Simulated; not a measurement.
## Band-structure calculation of BHO2 (part 2 of 2)

BHO2 (Pnma, 48 atoms in the cell); DFT PBEsol, scalar-relativistic, plane waves, PAW, no spin polarisation; cutoff 420 eV, 4×4×4 k-mesh, Gaussian smearing of 0.02 eV. The structure derives from a Materials Project entry.

## Output, continued
```
  k-point 1: bands = ["-19.9991", "-19.9208", "-19.8281", "-19.8265", "-19.0064", "-18.9590", "-18.9375", "-18.9201", "-18.6690", "-18.6503", "-18.5954", "-18.5898", "-18.4196", "-18.3963", "-17.9905", "-17.9868", "-17.9563", "-17.9328", "-17.9254", "-17.8910", "-17.7890", "-17.7858", "-17.7567", "-17.7413", "-8.1723", "-8.1332", "-8.0095", "-8.0084", "-7.8286", "-7.8284", "-7.7494", "-7.7481", "-7.1810", "-7.1425", "-6.7918", "-6.7576", "-6.6446", "-6.6161", "-6.4001", "-6.3818",
      "-5.6791", "-5.6497", "-5.6086", "-5.5856", "-4.9735", "-4.9580", "-4.9199", "-4.9002", "-4.7927", "-4.4643", "-4.4521", "-4.3869", "-4.3359", "-4.1118", "-4.1019", "-4.0461", "-3.3083", "-3.2809", "-3.1171", "-2.9145", "-2.8934", "-2.8486", "-2.8365", "-2.8298", "-2.8249", "-2.7182", "-2.3170", "-2.2187", "-2.1099", "-2.0989", "-2.0438", "-2.0291", "-1.8779", "-1.8695", "-1.4393", "-1.4388", "-1.3311", "-1.3014", "-1.2942", "-1.2767",
      "-1.2761", "-1.2169", "-1.1315", "-1.0297", "-1.0235", "-0.9462", "-0.9394", "-0.9349", "-0.8739", "-0.8120", "-0.7424", "-0.6964", "-0.6006", "-0.5857", "-0.3318", "-0.3303", "5.8847", "7.0273", "7.1563", "7.1802", "7.1867", "7.2835", "7.3965", "7.4229", "7.4465", "7.5492", "7.6616", "8.0343", "8.5539", "8.6979", "8.9815", "9.0555", "9.1178", "9.2897", "9.3459", "9.8666", "10.4522", "10.5735", "10.8346", "10.8563",
      "11.0541", "11.0966", "11.4101", "11.4337", "11.5057", "11.5597", "11.7415", "11.7821", "11.9035", "12.0351", "12.0913", "12.1568", "12.3134", "12.4534", "12.4599", "12.6446", "12.9406", "12.9733", "13.0325", "13.1445", "13.3442", "13.3451", "13.4531", "13.5283", "13.5977", "13.6237", "13.8489", "13.9472", "14.0270", "14.0956", "14.1170", "14.5173", "14.5618", "14.6789", "14.8678", "14.8912", "15.0737", "15.0888", "15.3574", "15.4684",
      "15.5022", "15.6381", "15.7305", "16.0235", "16.1080", "16.1517", "16.1536", "16.2126", "16.3529", "16.5463", "16.6328", "16.6831", "16.8617", "16.9682", "16.9808", "17.1198", "17.2558", "17.2719", "17.3469", "17.4172", "17.4633", "17.5658", "17.6973", "17.7180", "17.7930", "17.9158", "17.9559", "18.2221", "18.2489", "18.2605", "18.6190", "18.6276", "18.8720", "18.9080", "19.1564", "19.2208", "19.4981", "19.7326", "19.7915", "19.9803",
      "20.0661", "20.1296", "20.2175", "20.3145", "20.3873", "20.4152", "20.5430", "20.7425", "20.8604", "20.9802", "20.9989", "21.0699", "21.1858", "21.3753", "21.4800", "21.5926"]
  k-point 2: bands = ["-19.9338", "-19.9338", "-19.8499", "-19.8499", "-19.0216", "-19.0216", "-18.9317", "-18.9317", "-18.6638", "-18.6638", "-18.6140", "-18.6140", "-18.2425", "-18.2425", "-18.1132", "-18.1132", "-17.9442", "-17.9442", "-17.8790", "-17.8790", "-17.7803", "-17.7803", "-17.7616", "-17.7616", "-8.1983", "-8.1983", "-8.0086", "-8.0086", "-7.8623", "-7.8623", "-7.7040", "-7.7040", "-7.1762", "-7.1762", "-6.6916", "-6.6916", "-6.5446", "-6.5446", "-6.5180", "-6.5180",
      "-5.6536", "-5.6536", "-5.5835", "-5.5835", "-4.9570", "-4.9570", "-4.9174", "-4.9174", "-4.6152", "-4.6152", "-4.4452", "-4.4452", "-4.2059", "-4.2059", "-4.0201", "-4.0201", "-3.3004", "-3.3004", "-3.1228", "-3.1228", "-2.9957", "-2.9957", "-2.7285", "-2.7285", "-2.5713", "-2.5713", "-2.4425", "-2.4425", "-2.1923", "-2.1923", "-2.1151", "-2.1151", "-1.8124", "-1.8124", "-1.4462", "-1.4462", "-1.2842", "-1.2842", "-1.2261", "-1.2261",
      "-1.1328", "-1.1328", "-1.0437", "-1.0437", "-0.9870", "-0.9870", "-0.9591", "-0.9591", "-0.8520", "-0.8520", "-0.7665", "-0.7665", "-0.5938", "-0.5938", "-0.3510", "-0.3510", "6.4381", "6.4381", "7.0740", "7.0740", "7.2255", "7.2255", "7.4852", "7.4852", "7.5272", "7.5272", "7.8124", "7.8124", "8.4438", "8.4438", "8.8874", "8.8874", "9.2497", "9.2497", "10.2046", "10.2046", "10.3199", "10.3199", "10.9531", "10.9531",
      "11.1397", "11.1397", "11.3619", "11.3619", "11.6411", "11.6411", "11.7038", "11.7038", "11.8695", "11.8695", "12.1461", "12.1461", "12.4977", "12.4977", "12.5856", "12.5856", "12.9278", "12.9278", "13.1357", "13.1357", "13.1367", "13.1367", "13.3447", "13.3447", "13.4673", "13.4673", "13.6822", "13.6822", "13.9035", "13.9035", "14.2799", "14.2799", "14.6893", "14.6893", "14.8026", "14.8026", "15.0618", "15.0618", "15.7473", "15.7473",
      "15.7844", "15.7844", "15.8448", "15.8448", "15.9637", "15.9637", "16.2577", "16.2577", "16.5208", "16.5208", "16.8255", "16.8255", "16.8837", "16.8837", "17.1254", "17.1254", "17.1787", "17.1787", "17.3695", "17.3695", "17.5094", "17.5094", "17.5433", "17.5433", "17.9588", "17.9588", "18.0745", "18.0745", "18.7033", "18.7033", "18.8680", "18.8680", "19.1588", "19.1588", "19.2493", "19.2493", "19.3266", "19.3266", "19.6446", "19.6446",
      "19.9809", "19.9809", "20.1506", "20.1506", "20.3878", "20.3878", "20.4952", "20.4952", "20.8610", "20.8610", "21.1792", "21.1792", "21.6697", "21.6697", "21.6880", "21.6880"]
  k-point 26: bands = ["-19.8853", "-19.8853", "-19.8853", "-19.8853", "-19.0441", "-19.0441", "-19.0441", "-19.0441", "-18.5202", "-18.5202", "-18.5202", "-18.5202", "-18.2068", "-18.2068", "-18.2068", "-18.2068", "-17.9823", "-17.9823", "-17.9823", "-17.9823", "-17.7320", "-17.7320", "-17.7320", "-17.7320", "-8.1122", "-8.1122", "-8.1122", "-8.1122", "-7.7452", "-7.7452", "-7.7452", "-7.7452", "-6.9816", "-6.9816", "-6.9816", "-6.9816", "-6.5260", "-6.5260", "-6.5260", "-6.5260",
      "-5.6499", "-5.6499", "-5.6499", "-5.6499", "-4.9814", "-4.9814", "-4.9814", "-4.9814", "-4.3090", "-4.3090", "-4.3090", "-4.3090", "-4.2585", "-4.2585", "-4.2585", "-4.2585", "-3.0490", "-3.0490", "-3.0490", "-3.0490", "-2.7546", "-2.7546", "-2.7546", "-2.7546", "-2.4671", "-2.4671", "-2.4671", "-2.4671", "-2.3699", "-2.3699", "-2.3699", "-2.3699", "-1.6376", "-1.6376", "-1.6376", "-1.6376", "-1.3450", "-1.3450", "-1.3450", "-1.3450",
      "-1.0751", "-1.0751", "-1.0751", "-1.0751", "-0.9885", "-0.9885", "-0.9885", "-0.9885", "-0.7659", "-0.7659", "-0.7659", "-0.7659", "-0.6025", "-0.6025", "-0.6025", "-0.6025", "7.1548", "7.1548", "7.1548", "7.1548", "7.3748", "7.3748", "7.3748", "7.3748", "8.0396", "8.0396", "8.0396", "8.0396", "8.1592", "8.1592", "8.1592", "8.1592", "9.4486", "9.4486", "9.4486", "9.4486", "10.7435", "10.7435", "10.7435", "10.7435",
      "11.0983", "11.0983", "11.0983", "11.0983", "11.4074", "11.4074", "11.4074", "11.4074", "11.6401", "11.6401", "11.6401", "11.6401", "12.6067", "12.6067", "12.6067", "12.6067", "12.9970", "12.9970", "12.9970", "12.9970", "13.5447", "13.5447", "13.5447", "13.5447", "14.0188", "14.0188", "14.0188", "14.0188", "14.5405", "14.5405", "14.5405", "14.5405", "14.9359", "14.9359", "14.9359", "14.9359", "15.2017", "15.2017", "15.2017", "15.2017",
      "15.7116", "15.7116", "15.7116", "15.7116", "15.9998", "15.9998", "15.9998", "15.9998", "16.5256", "16.5256", "16.5256", "16.5256", "16.9917", "16.9917", "16.9917", "16.9917", "17.0417", "17.0417", "17.0417", "17.0417", "17.5609", "17.5609", "17.5609", "17.5609", "18.4414", "18.4414", "18.4414", "18.4414", "18.6735", "18.6735", "18.6735", "18.6735", "18.9549", "18.9549", "18.9549", "18.9549", "19.6353", "19.6353", "19.6353", "19.6353",
      "20.3820", "20.3820", "20.3820", "20.3820", "20.6844", "20.6844", "20.6844", "20.6844", "21.1261", "21.1261", "21.1261", "21.1261", "21.5682", "21.5682", "21.5682", "21.5682"]
--- Löwdin populations: 48 sites ---
  site symbol       q [e]
     0      B      2.3570
     1      B      2.3570
     2      B      2.3570
     3      B      2.3570
     4      B      2.3638
     5      B      2.3638
     6      B      2.3638
     7      B      2.3638
     8      B      2.3596
     9      B      2.3596
    10      B      2.3596
    11      B      2.3596
    12      H      0.5992
    13      H      0.5992
    14      H      0.5992
    15      H      0.5992
    16      H      0.6060
    17      H      0.6060
    18      H      0.6060
    19      H      0.6060
    20      H      0.6082
    21      H      0.6082
    22      H      0.6082
    23      H      0.6082
    24      O      6.4882
    25      O      6.4882
    26      O      6.4882
    27      O      6.4882
    28      O      6.3957
    29      O      6.3957
    30      O      6.3957
    31      O      6.3957
    32      O      6.5012
    33      O      6.5012
    34      O      6.5012
    35      O      6.5012
    36      O      6.3758
    37      O      6.3758
    38      O      6.3758
    39      O      6.3758
    40      O      6.3691
    41      O      6.3691
    42      O      6.3691
    43      O      6.3691
    44      O      6.5028
    45      O      6.5028
    46      O      6.5028
    47      O      6.5028
  spilling = 0.009862 (of n_electrons = 192.000000)
```

## File populations.tsv
```
# site	symbol	l	j	q
# orbitals = lowdin
# n_electrons = 192.000000
# spilling = 0.009862
0	B	0_2S	-	0.565358
0	B	1_2P	-	1.791687
1	B	0_2S	-	0.565358
1	B	1_2P	-	1.791687
2	B	0_2S	-	0.565358
2	B	1_2P	-	1.791687
3	B	0_2S	-	0.565358
3	B	1_2P	-	1.791687
4	B	0_2S	-	0.566683
4	B	1_2P	-	1.797149
5	B	0_2S	-	0.566683
5	B	1_2P	-	1.797149
6	B	0_2S	-	0.566683
6	B	1_2P	-	1.797149
7	B	0_2S	-	0.566683
7	B	1_2P	-	1.797149
8	B	0_2S	-	0.564469
8	B	1_2P	-	1.795141
9	B	0_2S	-	0.564469
9	B	1_2P	-	1.795141
10	B	0_2S	-	0.564469
10	B	1_2P	-	1.795141
11	B	0_2S	-	0.564469
11	B	1_2P	-	1.795141
12	H	0_1S	-	0.599232
13	H	0_1S	-	0.599232
14	H	0_1S	-	0.599232
15	H	0_1S	-	0.599232
16	H	0_1S	-	0.605993
17	H	0_1S	-	0.605993
18	H	0_1S	-	0.605993
19	H	0_1S	-	0.605993
20	H	0_1S	-	0.608218
21	H	0_1S	-	0.608218
22	H	0_1S	-	0.608218
23	H	0_1S	-	0.608218
24	O	0_2S	-	1.541651
24	O	1_2P	-	4.946567
25	O	0_2S	-	1.541651
25	O	1_2P	-	4.946567
26	O	0_2S	-	1.541651
26	O	1_2P	-	4.946567
27	O	0_2S	-	1.541651
27	O	1_2P	-	4.946567
28	O	0_2S	-	1.507315
28	O	1_2P	-	4.888346
29	O	0_2S	-	1.507315
29	O	1_2P	-	4.888346
30	O	0_2S	-	1.507315
30	O	1_2P	-	4.888346
31	O	0_2S	-	1.507315
31	O	1_2P	-	4.888346
32	O	0_2S	-	1.550235
32	O	1_2P	-	4.950931
33	O	0_2S	-	1.550235
33	O	1_2P	-	4.950931
34	O	0_2S	-	1.550235
34	O	1_2P	-	4.950931
35	O	0_2S	-	1.550235
35	O	1_2P	-	4.950931
36	O	0_2S	-	1.501602
36	O	1_2P	-	4.874187
37	O	0_2S	-	1.501602
37	O	1_2P	-	4.874187
38	O	0_2S	-	1.501602
38	O	1_2P	-	4.874187
39	O	0_2S	-	1.501602
39	O	1_2P	-	4.874187
40	O	0_2S	-	1.496527
40	O	1_2P	-	4.872547
41	O	0_2S	-	1.496527
41	O	1_2P	-	4.872547
42	O	0_2S	-	1.496527
42	O	1_2P	-	4.872547
43	O	0_2S	-	1.496527
43	O	1_2P	-	4.872547
44	O	0_2S	-	1.550158
44	O	1_2P	-	4.952652
45	O	0_2S	-	1.550158
45	O	1_2P	-	4.952652
46	O	0_2S	-	1.550158
46	O	1_2P	-	4.952652
47	O	0_2S	-	1.550158
47	O	1_2P	-	4.952652
```

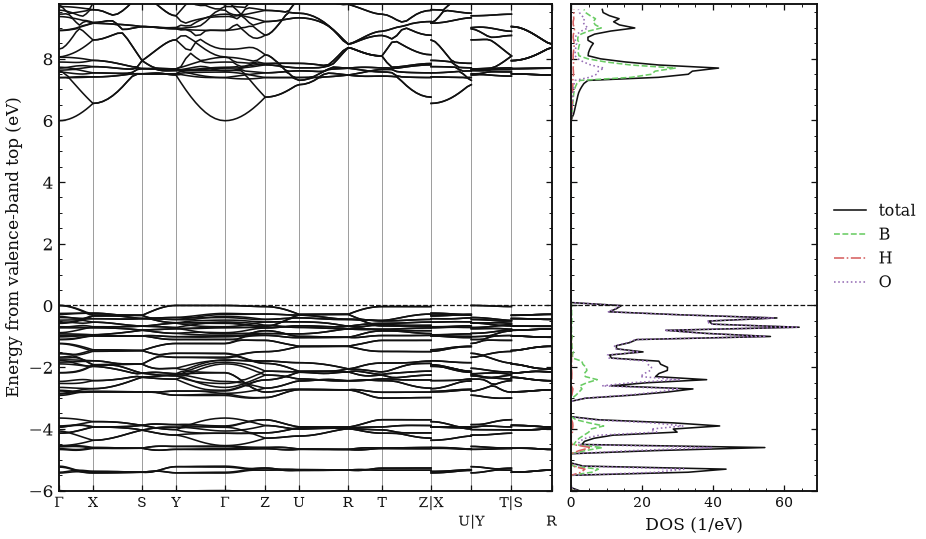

*Band structure along Γ–X–S–Y–Γ–Z–U–R–T–Z|X–U|Y–T|S–R and density of states (projected on Löwdin-orthogonalised atomic shells), with energies from the valence-band top.*

There is a gap of 5.99 eV on this path, direct, at Γ.

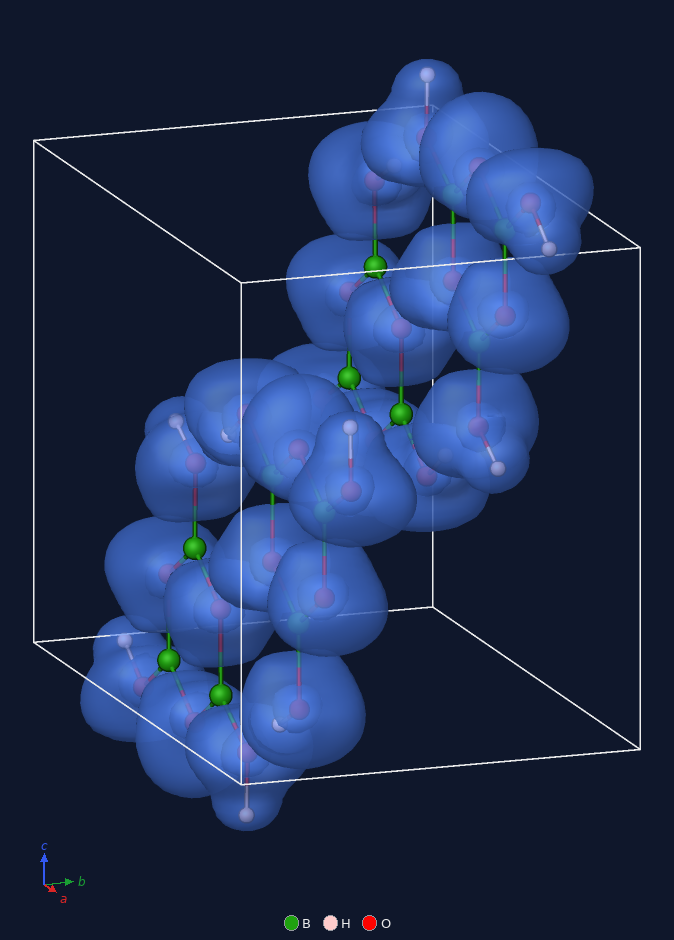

*Isosurface of the electron localisation function at 0.7 (blue), seen slightly off an axis. Core shells and regions of very low density are left out. Sticks mark near contacts. The outline is the cell set on symmetry axes.*

Along the contacts the grid gives the following. B–O (1.36 Å): the ELF peaks at about 0.90 between the atoms, which marks a polar covalent bond. Core electrons are frozen (PAW), so the fields are smoothed inside the atomic spheres.

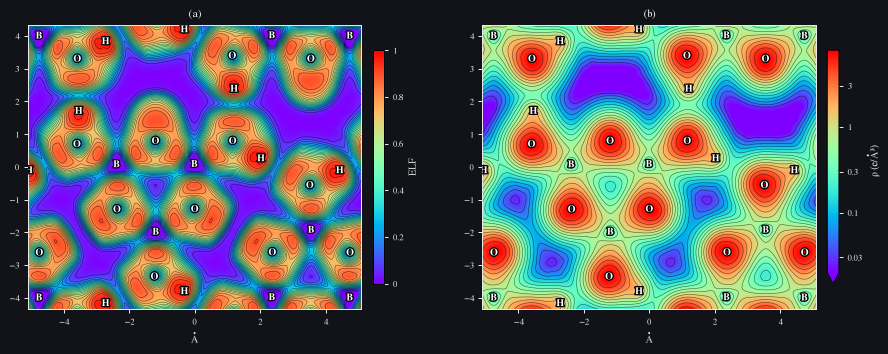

*(a) electron localisation function; (b) valence electron density on the (010) plane of the conventional cell.*

O–H (1.00 Å): ρ at the midpoint is about 3.6 e/Å³; the ELF climbs to about 0.95 towards the hydrogen; a covalent bond by its length. Away from the nuclei the density in this plane falls to 0.007 e/Å³ at its lowest.

## Summary

```json
{"quantity": "outcome", "value": "converged"}
{"quantity": "space group (tolerance 0.01 Å)", "value": "Pnma (62)"}
{"quantity": "electrons treated", "value": "192"}
{"quantity": "free energy", "value": "−15512.1631 eV"}
{"quantity": "Fermi energy", "value": "2.680 eV"}
{"quantity": "gap on the k-point mesh", "value": "5.99 eV"}
{"quantity": "gap on the band path", "value": "5.99 eV"}
{"quantity": "pressure", "value": "0.01 GPa"}
{"quantity": "largest force (length of the vector)", "value": "0.002 eV/Å"}
{"quantity": "wall time", "value": "2 min (CPU time 16 min)"}
{"quantity": "peak memory", "value": "8.7 GiB"}
```

Hardware used: 8 threads of Intel Xeon 6975P-C (Granite Rapids). The host was shared with other jobs. The program was a development build.
